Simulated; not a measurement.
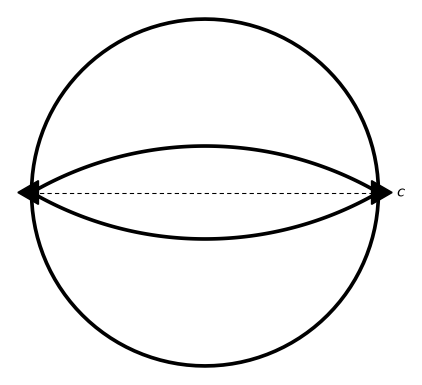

Stereographic projection: heavy lines are mirror planes (a heavy rim: a mirror in the plane of the page); lens, triangle, square and hexagon are 2-, 3-, 4- and 6-fold axes, a lens in an open square is −4, a triangle in an open hexagon −6; thin dashed diameters join the ends of axes that lie in the page; a small open circle marks inversion. The a axis points at the viewer. Computed from the symmetry operations of a computed or model structure of composition BN.

> Which point group is this?

3m (C3v), order 6, trigonal system: one threefold axis, three mirror planes.

> Which physical properties does it allow?

It is not centrosymmetric; polar, so pyroelectricity and piezoelectricity are allowed; it is not chiral.

Cost: a run of the PBE+D3(BJ) single point behind this (64 atoms in its input) took 2.7 s of wall time on 4 threads of Arm Neoverse V1, with a peak memory of 0.63 GiB. The host was shared with other jobs. The program was a development build.
